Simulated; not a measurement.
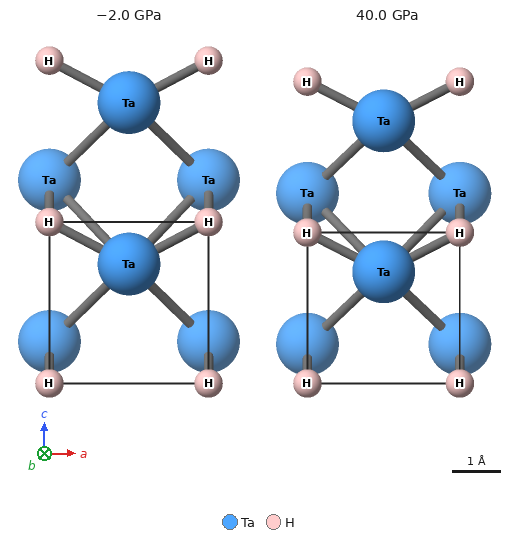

Solid Ta2H (set up in P-4m2), relaxed (cell and atoms) at several target pressures. The picture shows the first and the last member. The picture is a ball-and-stick view of the cell of the calculation, repeated 1 × 1 × 2 with one cell outlined, seen along the b axis.

Computed with an electronic-structure code: DFT PBEsol, scalar-relativistic, plane waves, PAW. (plane-wave cutoff 420 eV; k-point mesh 12 × 12 × 12 at −2.0 to 20.0, 14 × 14 × 14 at 40.0 GPa; occupations gaussian; smearing width 0.1 eV; no spin polarisation; cell and atoms relaxed; force threshold 0.008 eV/Å)

| pressure (GPa) | volume (Å³/atom) | a (Å) | c (Å) |
| --- | --- | --- | --- |
| −2.0 | 12.790 | 3.356 | 3.407 |
| 0.0 | 12.668 | 3.347 | 3.393 |
| 2.0 | ? | ? | ? |
| 5.0 | 12.388 | 3.326 | 3.359 |
| 10.0 | 12.133 | 3.307 | 3.328 |
| 20.0 | 11.688 | 3.273 | 3.274 |
| 40.0 | 10.986 | 3.217 | 3.185 |

Question: One row is withheld. What does the calculation give there?

Answer: Murnaghan's form V = V₀(1 + B′P/B₀)^(−1/B′), with V₀ = 12.668 Å³ from the row at zero pressure, fits the other rows with B₀ = 214 GPa and B′ = 3.67 (largest miss 0.002 Å³). At 2.0 GPa it gives 12.668 × (1 + 3.67 × 2.0/214)^(−1/3.67) = 12.552 Å³ per atom. The calculation gives 12.552 Å³/atom (a = 3.338 Å, c = 3.379 Å). The estimate is right to the digits shown. From the first member to the last: Ta–Ta 3.407 → 3.185 Å, Ta–Ta 2.961 → 2.814 Å, Ta–Ta 2.882 → 2.740 Å.

The whole series:

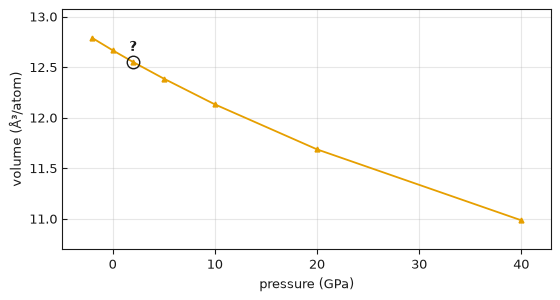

Cost: 7 of the runs behind this (inputs of 3 atoms) needed 29 to 70 s of wall time each (median 45 s), on one thread (processor not recorded). Of these: PBEsol cell relaxation, 70 s. The program was a development build.
